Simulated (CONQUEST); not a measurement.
# A series of single points on CdSe

System: CdSe (Fm-3m, 4 atoms in the cell).
Method: Kohn-Sham DFT of a periodic cell, PBE, PseudoDojo NC PBE, no spin polarisation (CONQUEST 1.3).

The 7 runs differ only in the geometry, by an even scaling of the cell at fixed fractional positions. The structure derives from a Materials Project entry.

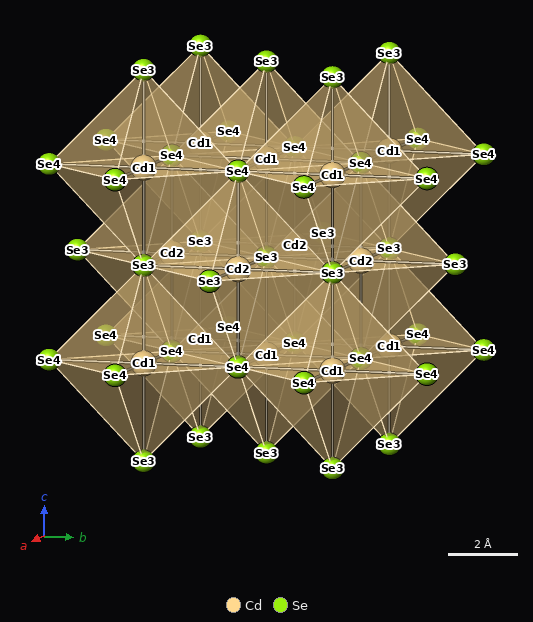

Figure 1. The structure of run 4 (polyhedral view of the cell 2 times as large as that of the calculation, set on its symmetry axes, seen slightly off an axis; polyhedra are completed across the faces of the cell; atoms are numbered from 1 in the order of the input).

### Input of run 4
```
IO.Title CdSe
IO.Coordinates coords.dat
IO.FractionalAtomicCoords T
IO.Iprint 2
IO.Iprint_init 1
General.NumberOfSpecies 2
General.PseudopotentialType hamann
AtomMove.TypeOfRun static
AtomMove.FullStress T
Grid.PointsAlongX 40
Grid.PointsAlongY 40
Grid.PointsAlongZ 60
DM.SolutionMethod diagon
Diag.MPMesh T
Diag.GammaCentred T
Diag.MPMeshX 7
Diag.MPMeshY 7
Diag.MPMeshZ 5
Diag.kT 0.00183747
minE.SCTolerance 1e-6
SC.MaxIters 100
IO.AtomChargeOutput T
%block ChemicalSpeciesLabel
1 112.410 Cd
2 78.960 Se
%endblock
```

Command:
```bash
Conquest
```

Lattice vectors (Å) and fractional positions of run 4:
```
   4.064390    0.000000    0.000000
   0.000000    4.064390    0.000000
   0.000000    0.000000    5.747916
Cd  0.000000  0.000000  0.000000
Cd  0.500000  0.500000  0.500000
Se  0.000000  0.000000  0.500000
Se  0.500000  0.500000  0.000000
```

Run 6 has the same physical settings and fractional positions; its lattice vectors (Å) are:
```
   4.117875    0.000000    0.000000
   0.000000    4.117875    0.000000
   0.000000    0.000000    5.823555
```

### Results, with one run withheld

```tsv
run	volume per atom (Å³)	free energy per atom, from the lowest run given (meV)	pressure (GPa)
1	22.314	22.43	4.66
2	22.788	10.65	3.36
3	23.263	2.82	1.87
4	23.738	0.00	0.23
5	24.213	1.20	−0.96
6	24.687	?	?
7	25.162	10.57	−2.56
```

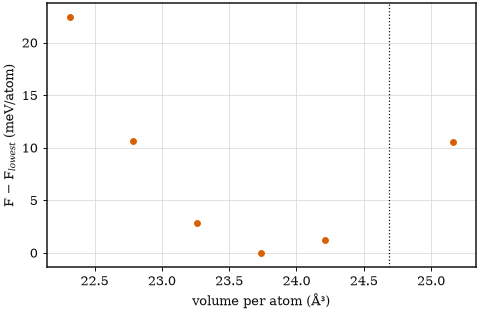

Figure 2. Free energy per atom of the runs given; the dotted line marks run 6.

What should run 6 give?

A cubic polynomial in V^(−2/3) (the Birch–Murnaghan form), fitted to the 6 runs given, misses them by at most 0.39 meV per atom. With x = V^(−2/3) − 0.12172 Å⁻², it reads F = 0.89871 + 1494.8 x + 7.0212e+05 x² + 1.274e+07 x³ (meV per atom). At run 6 it gives 4.57 meV per atom, and the run itself gives 4.78. The slope of the fit gives a pressure −dF/dV of −1.66 GPa there, and the run prints −1.51 GPa. The two needn't agree exactly: the fit is approximate, and the printed stress carries an error of its own. The fit has its minimum at 23.870 Å³ per atom, where V d²F/dV² gives 57.3 GPa: the bulk modulus at this level, since symmetry fixes the shape and the positions.

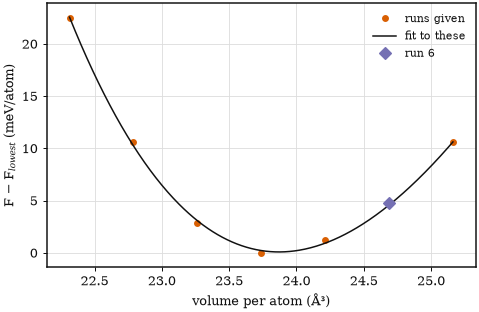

Figure 3. The fit and the withheld run.

### Some lines of the output (run 6)
```
[...]
          DFT Total Energy                 :      -593.129522513692564 Ha
          Free Energy (E-TS)               :      -593.173516060351972 Ha
          DFT Total Energy                 :      -593.168593718016382 Ha
          Free Energy (E-TS)               :      -593.171534834882323 Ha
          DFT Total Energy                 :      -593.170964147571567 Ha
          Free Energy (E-TS)               :      -593.171314205098497 Ha
          DFT Total Energy                 :      -593.170979321515006 Ha
          Free Energy (E-TS)               :      -593.171310947372945 Ha
          DFT Total Energy                 :      -593.170985639662717 Ha
          Free Energy (E-TS)               :      -593.171310852383385 Ha
          DFT Total Energy                 :      -593.170985399447090 Ha
      | Free Energy as E-TS      =      -593.171310852383385 Ha
      |* DFT total energy        =      -593.170985399447090 Ha
    force: Average pressure:     -1.51339791 GPa
```

Notes: With a small basis of atomic orbitals these values can differ much from converged plane-wave results.

Run times: 7 timed runs behind this (PBE equation of state) took 25 to 26 s of wall time each (median 25 s), on one thread of AMD EPYC 9R45 (Zen 5). The hosts were shared with other jobs.
